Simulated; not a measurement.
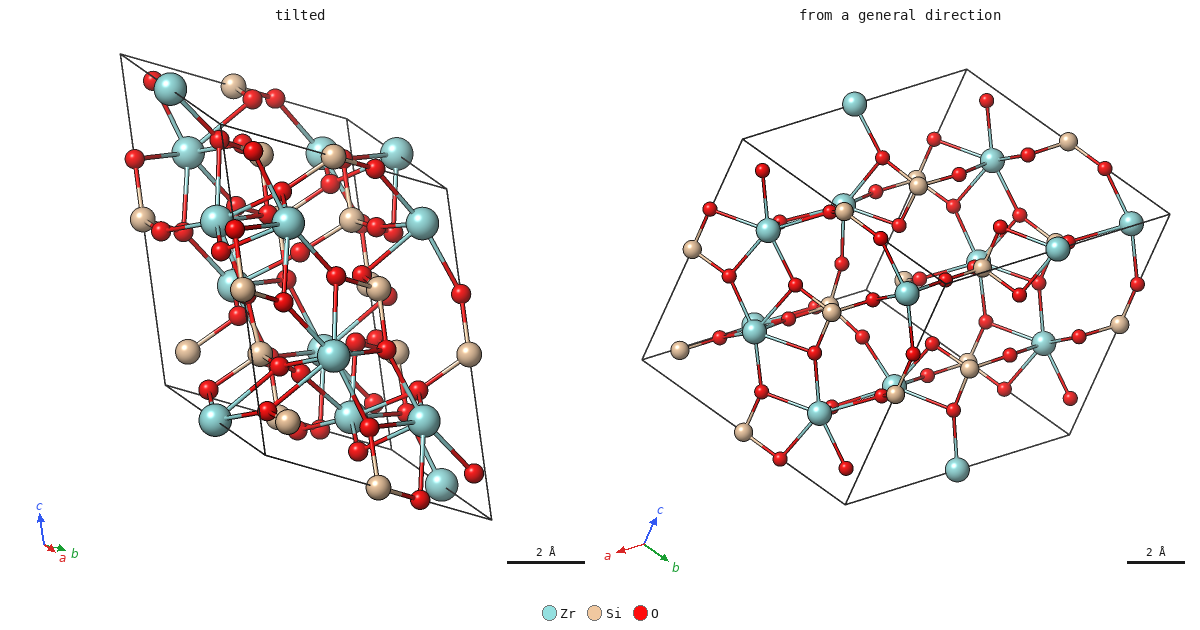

We look at a ball-and-stick model of the crystal slightly off an axis and from a general direction. One supercell is outlined, and atoms on its boundary appear in each equivalent place. The host is ZrSiO4, in a cell of 48 sites, and the cell is neutral.

Spot the defect.

Answer. A zirconium vacancy. Around the empty site lie eight O at about 2.2 to 2.5 Å.

Results below were computed with DFT PBE, scalar-relativistic, plane waves, PAW; the settings were a cutoff energy of 420 eV, a 2×2×2 k-point grid, Gaussian smearing of 0.01 eV, collinear spins.

Is a magnetic moment found?

Answer. Yes, a net moment of 4.0 μB per cell in this solution.

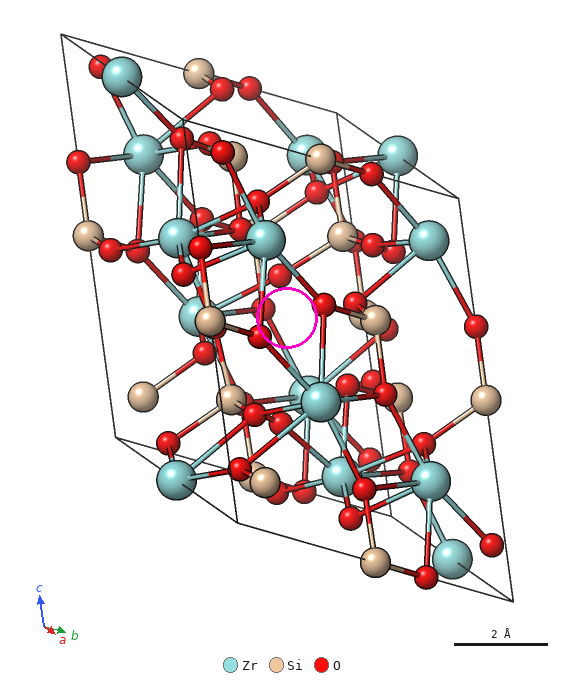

The same cell with a ring at the defect's site.

The atoms were relaxed in the host's cell with DFT PBE, scalar-relativistic, plane waves, PAW.

Cost: the PBE relaxation behind this (47 atoms in its input) took 5 min of wall time on 4 threads of Arm Neoverse V2, with a peak memory of 2.5 GiB. The machine was shared, so the time is rough. The program was a development build.
